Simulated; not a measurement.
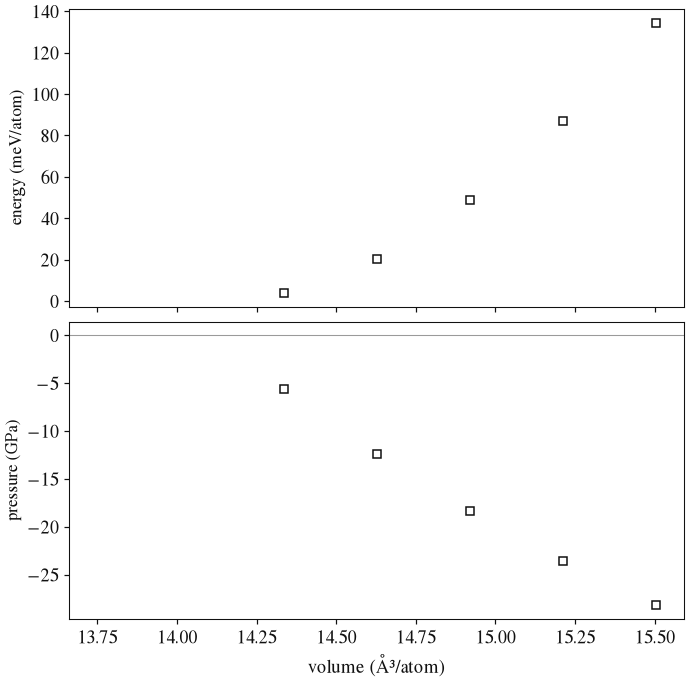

The plot gives the computed energy and pressure against volume for Ir, space group P6_3/mmc (No. 194).

Cell as given: a = 2.751 Å, b = 2.751 Å, c = 4.462 Å, α = 90.00°, β = 90.00°, γ = 120.00°; 2 atoms.

Calculation: all-electron LAPW DFT, no spin polarisation; energies at scaled volumes of the given cell, shape and fractions fixed, counted from the fit's minimum, third-order Birch-Murnaghan fit. Level: PBEsol.

- k mesh: 11×11×6
- occupations: Fermi–Dirac
- smearing width: 0.05 eV
- potentials: all electron LAPW, scalar relativistic
- program settings: basis error eV/atom 0.001

The points at volume 13.75 Å³/atom and 14.04 Å³/atom are left out of the plot. What values does the calculation give there?

| volume (Å³/atom) | energy (meV/atom) | pressure (GPa) |
| --- | --- | --- |
| 13.75 | 12 | 10.82 |
| 14.04 | 0 | 2.10 |

Keep in mind: the atomic fractions, and in a volume scan the shape, are frozen while scaling, which makes layered, chain and framework solids too stiff.

Timing: the PBEsol equation of state behind this (2 atoms in its input) took 4.3 min of wall time on one thread of Intel Xeon at 2.7 GHz. The host was shared, so the time is rough. The program was a development build.
